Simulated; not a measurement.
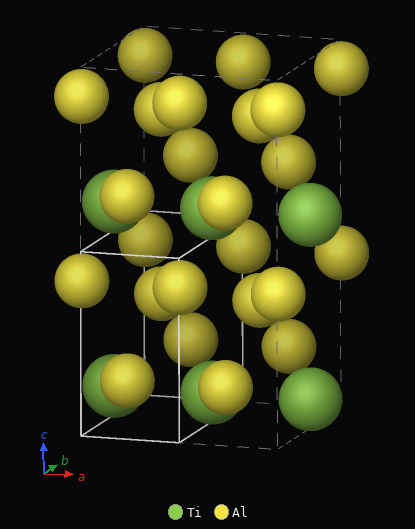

An orthographic spheres-only view of the structure, slightly off an axis. A 2×1×2 array of cells is drawn; the simulation cell has the solid edges.

This input was run:
```yaml
crystal:
  lattice:
    - [2.7552817996, -0.055799653, 0.039755478]
    - [-0.0919868376, 4.7937079613, -0.0129202886]
    - [0.068610388, -0.0135260479, 4.9328418601]
  atoms:
    - { symbol: Ti, position: [0.0286335383, 0.4796742931, 0.166322061] }
    - { symbol: Al, position: [0.4852694514, 0.5216458632, 0.673670031] }
    - { symbol: Al, position: [0.4749971564, -0.0032875736, 0.3179221303] }
    - { symbol: Al, position: [0.0111033755, 0.0019674173, 0.8420847777] }
basis:
  ecutwfc: 420
kpoints:
  mp_grid: { grid: [14, 8, 8] }
hamiltonian:
  xc: pbe
scf:
  occupations: { method: gaussian, width: 0.1 }
output:
  forces: true
  stress: true
  eigenvalues: true
```
Run as:
```sh
dft run input.yaml --threads 1 --pin off --max-ram 1331MiB --backend cpu --events-out ev --progress --plain --runs-dir out
```

Results below were computed with DFT PBE, scalar-relativistic, plane waves, PAW; the settings were a cutoff energy of 420 eV, a 14×8×8 sampling of the Brillouin zone, Gaussian smearing of 0.1 eV, no spin polarisation.

Is the electronic structure metallic or gapped?

No gap: in this calculation bands cross the Fermi level.

Would the cell expand or shrink if it could?

The computed pressure is 1.3 GPa (compressed: it would expand). The stress isn't hydrostatic: its largest component is 3.3 GPa in size.

Origin of the cell: a structure listed in the Materials Project. The cell was then strained or its atoms displaced on purpose. It was run through an electronic-structure code as a DFT input.

The PBE single point behind this (4 atoms in its input) needed 49 s (wall time) on one thread (processor not recorded). The program was a development build.
